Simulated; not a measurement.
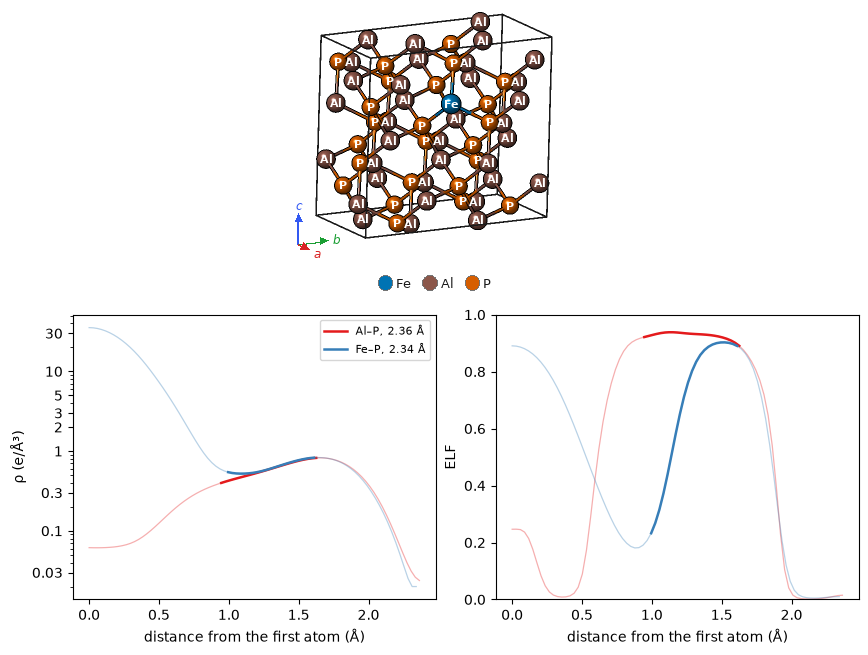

Al₂₃FeP₂₄ (cell charge −1, with a compensating background) (cell with a defect). Valence charge density (pseudo) and electron localisation function along straight lines between neighbouring atoms. Thin, pale parts lie inside the atomic spheres. The structure is drawn too.

Spin-polarised.

Computed with DFT PBE, scalar-relativistic, plane waves, PAW.

Core electrons are frozen (PAW), and the valence fields are smoothed inside the atomic spheres.

Input

```
crystal:
  lattice:
    - [-7.7752448378, -1.0e-10, -6.3808424444]
    - [3.8876224188, 6.7335595502, -6.3808424444]
    - [3.887622419, -6.7335595501, -6.3808424444]
  atoms:
    - { symbol: Fe, position: [0.8327247459, 0.4993914126, 0.6660580792], spin: 2.0 }
    - { symbol: Al, position: [0.5002577676, 0.1669244343, 0.333591101] }
    - { symbol: Al, position: [0.6670240632, 0.3364759309, 0.9982799984] }
    - { symbol: Al, position: [0.1649466651, 0.3336907299, 0.5031425975] }
    - { symbol: Al, position: [0.6698092642, 0.8316133317, 0.5003573966] }
    - { symbol: Al, position: [0.3331188368, 0.5001510037, 0.1671638033] }
    - { symbol: Al, position: [1.0008327021, 0.1696588256, 0.8316012759] }
    - { symbol: Al, position: [0.833484337, 1.0004971366, 0.1664521701] }
    - { symbol: Al, position: [0.5029921589, 0.6649346093, 0.8341660354] }
    - { symbol: Al, position: [0.33383047, 0.9997855034, 0.6668176704] }
    - { symbol: Al, position: [0.9982679426, 0.6674993688, 0.3363254923] }
    - { symbol: Al, position: [0.1662653668, 0.8329320334, 0.9995987001] }
    - { symbol: Al, position: [0.502172122, 0.3335739564, 0.6642201648] }
    - { symbol: Al, position: [0.1662125949, 1.0002535754, 0.333686629] }
    - { symbol: Al, position: [0.3335869088, 0.1670199623, 0.9995459282] }
    - { symbol: Al, position: [0.8308868314, 0.1688387887, 0.5002406231] }
    - { symbol: Al, position: [0.3338761663, 0.6661519567, 0.5004319574] }
    - { symbol: Al, position: [0.99948529, 0.3337652907, 0.1672094996] }
    - { symbol: Al, position: [0.6670986241, 1.000542833, 0.8328186233] }
    - { symbol: Al, position: [0.5003532957, 0.8328792616, 0.1669202421] }
    - { symbol: Al, position: [0.1655028254, 0.4984569192, 0.8313864845] }
    - { symbol: Al, position: [0.9980531511, 0.832169492, 0.6651235858] }
    - { symbol: Al, position: [0.6669072897, 0.4975534981, 0.3355054554] }
    - { symbol: Al, position: [0.8317902525, 0.6647198178, 0.9988361587] }
    - { symbol: P, position: [0.7100825449, 0.3767492116, 0.5434158782] }
    - { symbol: P, position: [0.3749632297, 0.0416298964, 0.2082965631] }
    - { symbol: P, position: [0.5418539806, 0.2090709723, 0.8745046734] }
    - { symbol: P, position: [0.0411713401, 0.2085206473, 0.375737639] }
    - { symbol: P, position: [0.5424043057, 0.7078380068, 0.3751873139] }
    - { symbol: P, position: [0.2081093816, 0.3753645396, 0.0416843717] }
    - { symbol: P, position: [0.8756713768, 0.0422587774, 0.7080474495] }
    - { symbol: P, position: [0.7086978729, 0.875017705, 0.0414427149] }
    - { symbol: P, position: [0.3755921107, 0.5413807828, 0.7090047101] }
    - { symbol: P, position: [0.2083510383, 0.8747760483, 0.5420312062] }
    - { symbol: P, position: [0.8747141161, 0.5423380434, 0.208925444] }
    - { symbol: P, position: [0.0415383429, 0.7082050095, 0.8748716762] }
    - { symbol: P, position: [0.3745031778, 0.2080009143, 0.541462422] }
    - { symbol: P, position: [0.0418817482, 0.8750048239, 0.2081717605] }
    - { symbol: P, position: [0.2083381573, 0.0415050939, 0.8752150815] }
    - { symbol: P, position: [0.7081290887, 0.0411698445, 0.3746675809] }
    - { symbol: P, position: [0.2079403292, 0.5416304494, 0.3755839135] }
    - { symbol: P, position: [0.8749637827, 0.2089172469, 0.0412736625] }
    - { symbol: P, position: [0.5422505802, 0.8746069958, 0.708297116] }
    - { symbol: P, position: [0.3748384272, 0.7085484148, 0.0416714906] }
    - { symbol: P, position: [0.0378673203, 0.3775910051, 0.7077328233] }
    - { symbol: P, position: [0.87439949, 0.704533987, 0.5442576717] }
    - { symbol: P, position: [0.5413342476, 0.3747957553, 0.2078365112] }
    - { symbol: P, position: [0.7109243384, 0.5410661567, 0.8712006536] }
  host:
    lattice:
      - [3.8876224189, 0.0, 0.0]
      - [-1.9438112095, 3.3667797751, 0.0]
      - [0.0, 0.0, 6.3808424444]
    atoms:
      - { symbol: Al, position: [0.3333333333, 0.6666666667, 4.68392e-05] }
      - { symbol: Al, position: [0.6666666667, 0.3333333333, 0.5000468392] }
      - { symbol: P, position: [0.3333333333, 0.6666666667, 0.3749531608] }
      - { symbol: P, position: [0.6666666667, 0.3333333333, 0.8749531608] }
total_charge: -1
basis:
  ecutwfc: 420
  xc_grid: 2
kpoints:
  mp_grid: { grid: [2, 2, 2], shift: [0.5, 0.5, 0.5] }
hamiltonian:
  xc: pbe
scf:
  occupations: { method: gaussian, width: 0.01 }
output:
  forces: true
  stress: false
  eigenvalues: true
  populations: true
  charged_corrections:
    defect_position: [0.83331772, 0.49998439, 0.66665105]
    epsilon: [[10.2174, 0.0, 0.0], [0.0, 10.2174, 0.0], [0.0, 0.0, 10.9919]]
  write_density: true
  write_potential: true
  elf: true
  volumetric_format: npy
magnetization:
  spin_polarized: true
relax:
  adjacent_minimum: "off"
  f_tol: 0.025
  max_steps: 45
```

Launched as:

```sh
dft run input.yaml --threads 4 --pin off --max-ram 8192MiB --backend cpu --events-out ev --progress --plain --runs-dir out
```

### What can be read from the curves?

Al–P (2.36 Å): ρ at the midpoint is about 0.52 e/Å³; the ELF peaks at about 0.95 between the atoms.
Fe–P (2.34 Å): the density is about 0.53 e/Å³ at the midpoint; the ELF peaks at about 0.90 in the valence shell of P, 0.8 Å from its nucleus, and is about 0.60 at the midpoint.

A run of the PBE relaxation behind this (48 atoms in its input) took 2.8 min of wall time on 4 threads of Arm Neoverse N1, with a peak memory of 3 GiB. The machine was shared, so the time is rough. The program was a development build.
